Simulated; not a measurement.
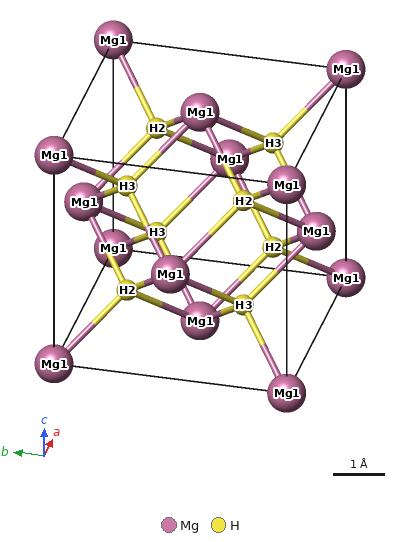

**Figure 1.** The structure as given in the input (ball-and-stick view of the cell 4 times as large as that of the calculation, set on its symmetry axes, seen at an oblique angle; atoms are numbered from 1 in the order of the input).

Single-point calculation of MgH2

- system: MgH2 (Fm-3m, 3 atoms in the cell)
- method: DFT PBE, scalar-relativistic, plane waves, PAW, no spin polarisation

The structure derives from a Materials Project entry. Figures and captions count atoms from 1; the log counts them from 0 in places.

### Output
```
Engine: dft, aarch64-unknown-linux-gnu
Pseudopotentials: kind: paw
Pseudopotential: Mg, paw, valence charge 10, recommended cutoff 420 eV (normal), Mg.paw
Pseudopotential: H, paw, valence charge 1, recommended cutoff 420 eV (normal), H.paw
Functional definition: PBE
  parameter kappa = 0.804
  parameter beta = 0.06672455060314922
  exchange = pbe_x(kappa = kappa, mu = beta*pi^2/3)
  correlation = pbe_c(beta = beta)
Crystal: 3 atoms, lattice volume = 26.999 Å³
Basis set: ecut = 420 eV, 531 PW (Γ), exchange–correlation on 48×48×48 points (8 copies of the dense FFT grid, shifted against one another)
Bands: 10, of which v1, the nominal top of the filled ones, is band 6 counted from 1 (5 counted from 0)
Symmetry: 48 space group operations
Space group: Fm-3m (ITA 225), of the structure as read, at distance tolerance 3.0e-5 Å
k-points: 72 of 1728
Non-local potential: Mg, projectors of the file, l = 0: 3, l = 1: 2, l = 2: 1
Non-local potential: H, projectors of the file, l = 0: 2, l = 1: 1
PAW form: soft (Blöchl's): semilocal exchange-correlation on the pseudo side does not see the compensation charge
PAW one-centre angular grid: Mg, 110 points (default); XC on 64 Gauss nodes
PAW one-centre angular grid: H, 110 points (default); XC on 64 Gauss nodes
Initial density: superposition of atomic densities (neutral atoms: chi_scale 0, normalization atom), corrected by the library's trained network
Initial wavefunctions: pseudopotential atomic-orbital guess
Functional: x = pbe(κ = 0.804, μ = 0.2195149727645171), c = pbe(β = 0.06672455060314922)
SCF iter   1: F=—  HF=-1955.763957 eV  |F-HF|=—  |Δ(HF+E_count)|=         —  Δρ=4.65e-3  dr2=5.09e-3  ethr=1.77e-3  ⟨swp⟩=5.6  Hψ=4736  notcnv=0
preconditioner: auto → none  [insulator: Δε(μ)=0.070 eV  Ē_g=11.549 eV  σ=0.050 eV  W_gap=0.53  n_scr=8 (ndim 8)  ℏωp=14.3 eV  f_vac=0.000  D(μ)=0.48/eV (n_scr^D=0)  ε∞_Penn≈2.5]
SCF iter   2: F=—  HF=-1955.762264 eV  |F-HF|=—  |Δ(HF+E_count)|=   1.69e-3  Δρ=1.19e-3  dr2=3.57e-4  ethr=4.24e-5  ⟨swp⟩=2.0  Hψ=1536  notcnv=0  defer=2
SCF iter   3: F=—  HF=-1955.762207 eV  |F-HF|=—  |Δ(HF+E_count)|=   5.72e-5  Δρ=1.79e-4  dr2=4.47e-6  ethr=2.98e-6  ⟨swp⟩=2.0  Hψ=847  notcnv=0  defer=2
SCF iter   4: F=—  HF=-1955.762209 eV  |F-HF|=—  |Δ(HF+E_count)|=   1.85e-6  Δρ=3.38e-5  dr2=2.61e-7  ethr=3.72e-8  ⟨swp⟩=3.0  Hψ=1137  notcnv=0  defer=2
iter 5 did not close the SCF: its close was put off for the readings that it lacked (scf_convergence_deferred on its scf_iter line)
SCF iter   5: F=-1955.762209 eV  HF=-1955.762209 eV  |F-HF|=3.45e-9  |Δ(HF+E_count)|=   6.89e-8  Δρ=2.87e-6  dr2=1.37e-9  ethr=2.17e-9  ⟨swp⟩=2.0  Hψ=852  notcnv=0  defer=2
SCF iter   6: F=-1955.762209 eV  HF=-1955.762209 eV  |F-HF|=5.23e-12  |Δ(HF+E_count)|=   4.16e-9  Δρ=3.37e-7  dr2=3.11e-11  ethr=1.14e-11  ⟨swp⟩=1.6  Hψ=2144  notcnv=0
SCF 1 converged in 6 iterations: F = -1955.762209 eV  dr2 = 3.11e-11
  greatest PAW one-centre occupation: 1.000 electrons in one spin orbital (limit 2), on the Mg atom at site 0 (counted from 0), in its partial waves of l = 0
```

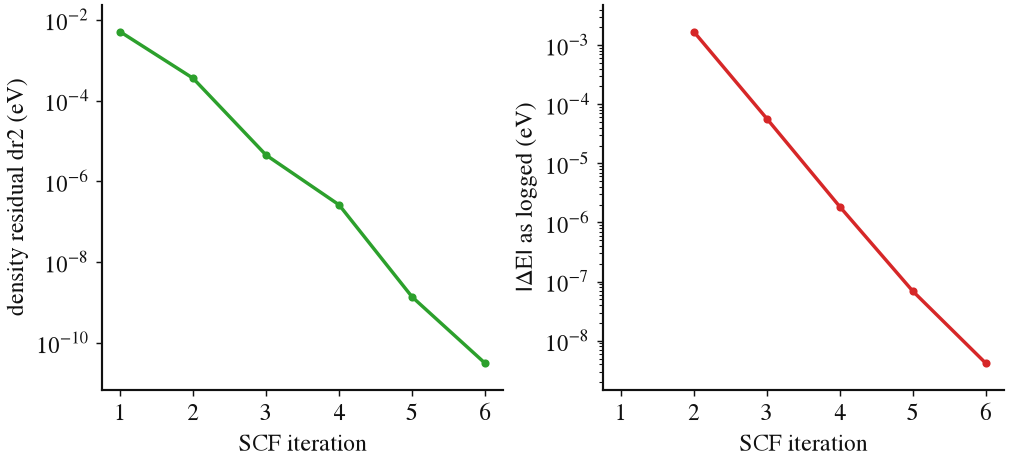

**Figure 2.** Convergence of the self-consistent field: density residual dr2 and size of the energy change against the SCF iteration. The residual falls at every step.

```
SCF converged after 6 iterations
Free energy (F): -1955.762209 eV
Harris-Foulkes:  -1955.762209 eV  (|F-HF|=5.23e-12)
Internal energy: -1955.761325 eV  (E = F + TS)
E sigma→0 (E₀):  -1955.761767 eV
Entropy (-TS):   -0.000883 eV (-0.294 meV/atom)
Fermi energy:    5.694541 eV
--- Per-component energies (eV) ---
  E_band       = -363.726901
  E_kinetic    = 104.980796
  E_local      = -1641.493172  (includes V_loc(G=0)·N_el)
  E_nonlocal   = 97.793246
  E_hartree    = 583.283766
  E_xc         = -47.886046
  E_vxc        = -61.850891  (∫ρ·V_xc dr)
  E_paw        = -293.600468  (= ΣΔE_a)
  E_vpaw       = -29.721865  (= ΣTr[D̂ρ^β])
  E_aug_tail   = -0.002506  (compensation charges beyond the density's cutoff)
  E_ewald      = -758.836941
  E_smearing   = -0.000883  (= −TS)
  E_closure    = 0.000000  (closes the sum)
  Σ components = -1955.762209   (vs F -1955.762209, Δ=0.00e0)
--- Forces (eV/Å), atoms counted from 1 ---
  atom   1  Mg    -0.00000000     0.00000000     0.00000000
  atom   2  H     -0.00000000    -0.00000000     0.00000000
  atom   3  H      0.00000000     0.00000000    -0.00000000
  max |Σ_I F_I| component: 2.26e-21 eV/Å
--- Stress (GPa, compression-positive) ---
       -0.152924       0.000000       0.000000
        0.000000      -0.152924       0.000000
       -0.000000       0.000000      -0.152924
  P = ⅓ Tr σ = -0.1529 GPa (-1.529 kbar)
--- Band table (eV; the first three rows and the last of 72) ---
  k-point 0: bands = ["-70.7890", "-37.5340", "-37.5340", "-37.5340", "-4.2462", "6.6028", "15.0168", "15.0168", "15.0168", "17.6177"]
  k-point 1: bands = ["-70.7889", "-37.5353", "-37.5342", "-37.5342", "-4.1188", "6.3146", "14.3563", "14.8261", "14.8261", "17.7346"]
  k-point 2: bands = ["-70.7886", "-37.5387", "-37.5347", "-37.5347", "-3.7390", "5.4987", "13.3683", "14.4921", "14.4921", "16.5736"]
  k-point 71: bands = ["-70.7872", "-37.5465", "-37.5465", "-37.5409", "1.2554", "1.2554", "6.7400", "7.1955", "15.4415", "15.4415"]
--- Bader charges: 3 sites ---
  site symbol  charge [e]  shift [e]
     0     Mg      1.6749     0.0005
     1      H     -0.8374     0.0003
     2      H     -0.8374     0.0003
  estimated error of the sums over rays = 1.7e-4 e
```

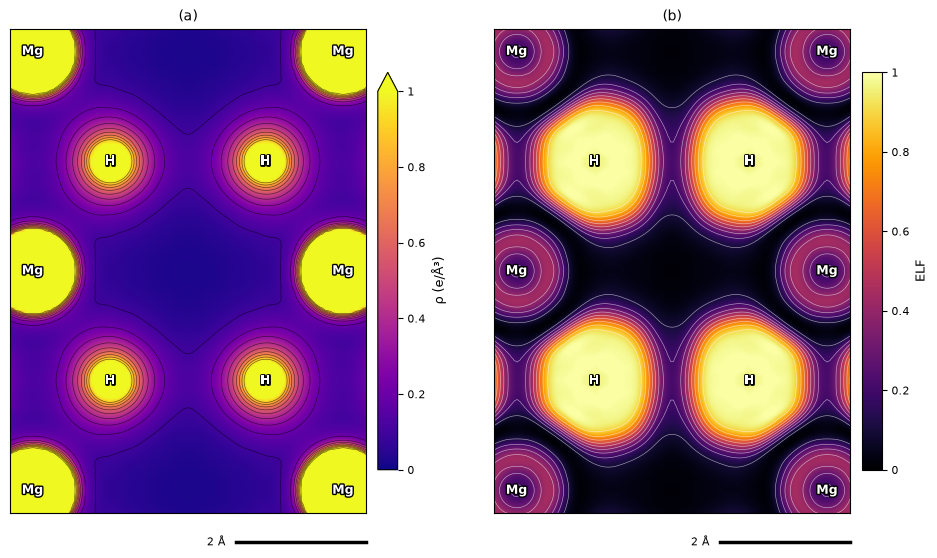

**Figure 3.** (a) valence pseudo-density; (b) ELF on the (110) plane of the conventional cell. The section cuts through Mg and H sites. Mg–H (2.06 Å): the density is about 0.16 e/Å³ at the midpoint; the ELF climbs to about 1 towards the hydrogen, as it does in any bond to H. Away from the nuclei the density in this plane falls to 0.02 e/Å³ at its lowest. The plotted fields are those of the smooth pseudo-waves, so they aren't physical inside the PAW spheres.

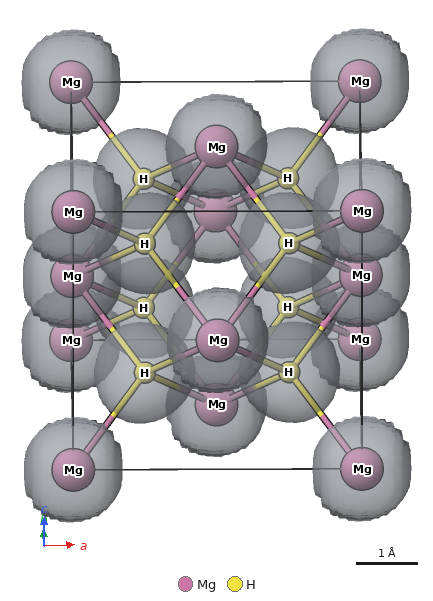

**Figure 4.** Isosurface of the valence pseudo-density at 0.2 e/Å³ (grey), seen at an oblique angle. Sticks mark near contacts. The outline is the cell set on symmetry axes. At this value the density breaks into separate islands; it holds about 80 % of the electrons treated as valence (semicore included). It is pinched off along the Mg–H (2.06 Å) contacts. On the grid the lowest density along these lines, outside the cores, is 0.16 e/Å³ (Mg–H, 2.06 Å).

This output came from the following input.

### Input
```yaml
crystal:
  lattice:
    - [0.0, 2.3810671667, 2.3810671667]
    - [2.3810671667, 0.0, 2.3810671667]
    - [2.3810671667, 2.3810671667, 0.0]
  atoms:
    - { symbol: Mg, position: [0.0, 0.0, 0.0] }
    - { symbol: H, position: [0.75, 0.75, 0.75] }
    - { symbol: H, position: [0.25, 0.25, 0.25] }
basis:
  ecutwfc: 420
  fft_grid_basis: typed
kpoints:
  mp_grid: { grid: [12, 12, 12] }
hamiltonian:
  xc: pbe
scf:
  occupations: { method: gaussian, width: 0.05 }
output:
  forces: true
  stress: true
  eigenvalues: true
  bader: true
  write_density: true
  volumetric_format: npy
  elf: true
```

Launched with:
```bash
dft run input.yaml --threads 1 --pin off --max-ram 2560MiB --backend cpu --events-out ev --progress --plain --runs-dir out
```

### Results in brief

| quantity | value |
| --- | --- |
| outcome | converged |
| space group (tolerance 0.01 Å) | Fm-3m (225) |
| electrons treated | 12 |
| free energy | −1955.7622 eV |
| Fermi energy | 5.695 eV |
| gap on the k-point mesh | none (metallic) |
| pressure | −0.15 GPa |
| largest force (length of the vector) | under 0.001 eV/Å |
| hardware | 1 thread of Arm Neoverse V2, 24 GiB of memory available, shared host |
| wall time | 9 s |
| peak memory | 0.27 GiB |
